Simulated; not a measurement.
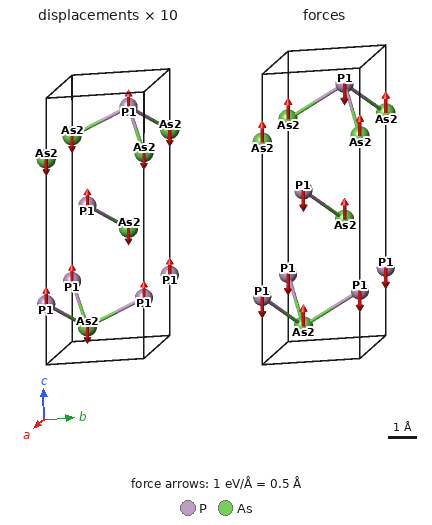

Left: solid AsP (set up in R3m) in its unrelaxed database cell, with red arrows for the displacements applied to it (without the part that the change of the cell carries along). Right: the displaced structure with the computed forces. Besides, the cell is strained by +9.0 % along c and none across it (volume +8.9 %). Style: ball-and-stick. Shown: the conventional cell (3 times the calculation's cell), slightly off an axis. Lengths and directions refer to the drawn axes.

Level of theory: DFT PBE, scalar-relativistic, plane waves, PAW. Settings: plane-wave cutoff 420 eV; k-point mesh 15 × 15 × 15; occupations gaussian; smearing width 0.1 eV; no spin polarisation.

Where do the forces point?

Atoms are displaced by 0.07 Å relative to the cell: As2 0.07 Å along −c, P1 0.07 Å along +c. No relaxation follows. The energy rises by 117 meV per atom. Pressure: −0.3 GPa before, −7.5 GPa after. The principal stresses (compression positive) are −11.3 GPa along c and −5.6 GPa across it. The largest forces, 1.6 eV/Å, act on P1 and As2; on P1 it points along −c. The forces point straight back along the displacements (cosine −1.00). It is metallic before and after. Near-neighbour distances before and after: As–P 2.449 → 2.576 Å. The space group stays R3m (No. 160).

Of two timed runs behind this (PBE single point; inputs of 2 atoms), the shorter needed 22 s of wall time and the longer 25 s, on one thread (processor not recorded). The program was a development build.
